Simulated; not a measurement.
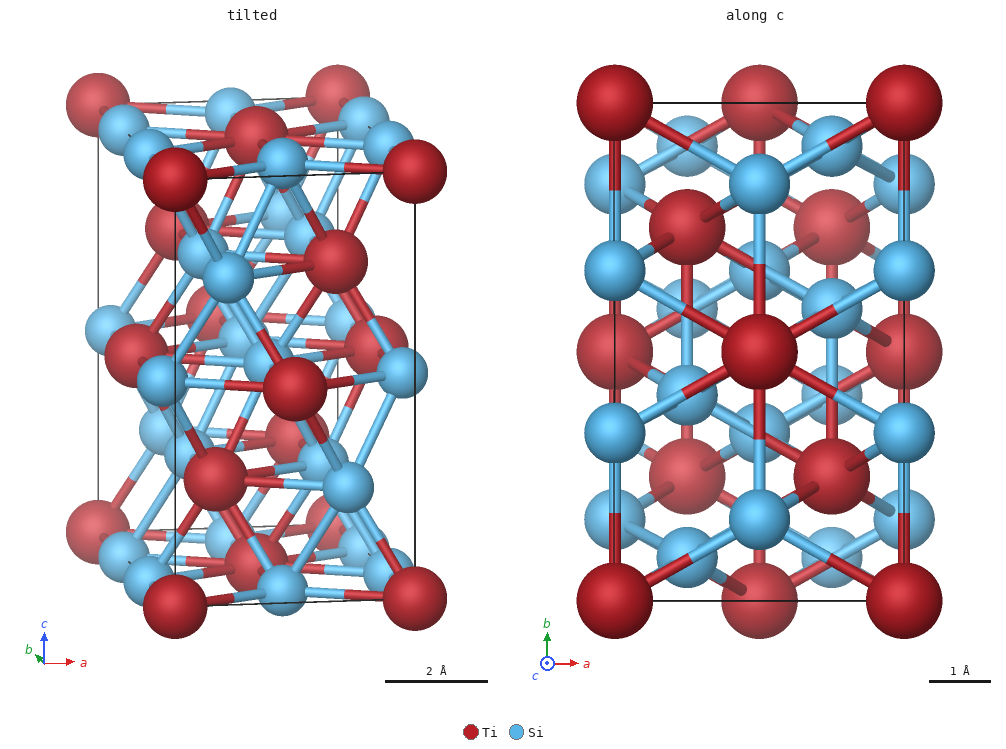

A ball-and-stick rendering, viewed slightly off an axis and along the c axis. The lines enclose the conventional unit cell; boundary atoms appear with their images.

TiSi$_{2}$, space group Fddd (No. 70), a = 4.808 Å, b = 8.270 Å, c = 8.559 Å, α = 90.00°, β = 90.00°, γ = 90.00°. The structure was taken from a structure as deposited in the Crystallography Open Database. Earlier steps of the study may have refined or changed the cell and positions. It was the input of a calculation with the program.

This one geometry was computed with an electronic-structure code (DFT, plane waves, PAW) at three levels of theory: PBE, r2SCAN and LDA.

Q: Which level gives the highest pressure at this volume, and what does that say about its equilibrium volume?

A: Highest: PBE (0.0 GPa), which points to the largest equilibrium volume. Lowest, with the smallest volume: LDA (-7.0 GPa). Levels within 0.5 GPa of each other can't be told apart.

Q: How does the band gap change with the level of theory?

A: All levels give a metal.

Q: Collect the results in a table.

A:
| level | cutoff (eV) | k-mesh of the run's cell | gap (eV) | pressure (GPa) |
| --- | --- | --- | --- | --- |
| PBE | 420 | 10×10×10 | metal | 0.0 |
| r2SCAN | 500 | 10×10×10 | metal | -2.3 |
| LDA | 420 | 10×10×10 | metal | -7.0 |

Gaps are taken on the k-mesh or band path of each run.

Wall time of the runs with 6 atoms in the input: LDA single point, 88 s on 2 threads of Arm Neoverse V1; r2SCAN single point, 2.2 min on 2 threads of Arm Neoverse V1; PBE single point, 2.4 min on one thread of Arm Neoverse V2. The times give a sense of scale, and aren't a controlled comparison. The hosts were shared, and the program was a development build.
